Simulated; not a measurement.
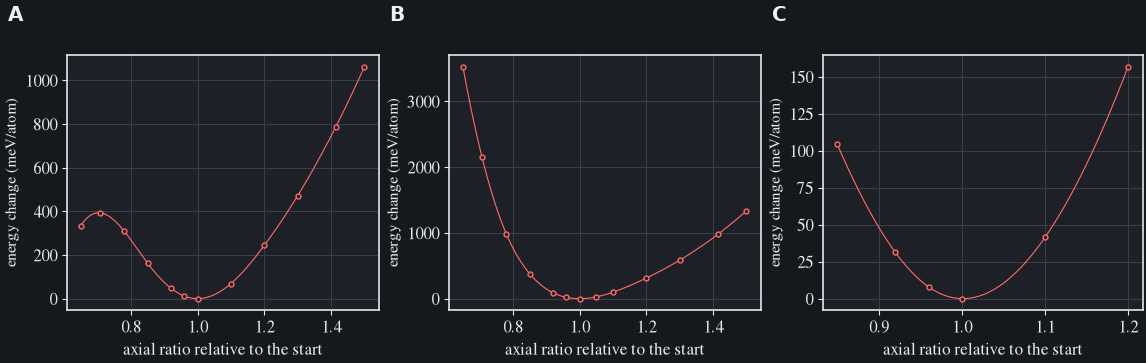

Each panel shows the energy change against relative axial ratio for one of these solids: Cu, P6_3/mmc (No. 194), 11.3 Å³/atom, path axial; HfN, Fm-3m (No. 225), 11.5 Å³/atom, path tetragonal; Rh, Fm-3m (No. 225), 13.5 Å³/atom, path tetragonal.

How it was computed, with an electronic-structure code: deformation of a crystal at fixed volume, lengths along the axis scaled against those across it, fractional coordinates fixed, by plane-wave density functional theory with PAW datasets, free energies less that of the undisturbed cell, pressure positive in compression; scalar-relativistic. Level: PBEsol, no spin polarisation.

Question: Which panel belongs to which solid?

Answer: A is Rh (energy change from 0 meV/atom to 1062 meV/atom); B is HfN (energy change from 0 meV/atom to 3527 meV/atom); C is Cu (energy change from 0 meV/atom to 157 meV/atom).

For Cu, limits of the calculation: the atomic fractions, and in a volume scan the shape, are frozen while scaling, which makes layered, chain and framework solids too stiff.

For HfN, limits of the calculation: atoms far too close at some points of the scan; no spin polarisation, a magnetic state may lie lower; reference crystal is not relaxed.

Cost: 31 of the runs behind this (PBEsol single point) took 8.5 to 75 s of wall time each (median 41 s), on one thread of Arm Neoverse V1 or Intel Xeon at 2.5 GHz (Skylake/Cascade Lake). Launch command: `dft run input.yaml --threads 1 --pin off --max-ram 2560MiB --backend cpu --events-out ev --progress --plain --runs-dir out`. The hosts were shared, so the times are rough. The program was a development build.
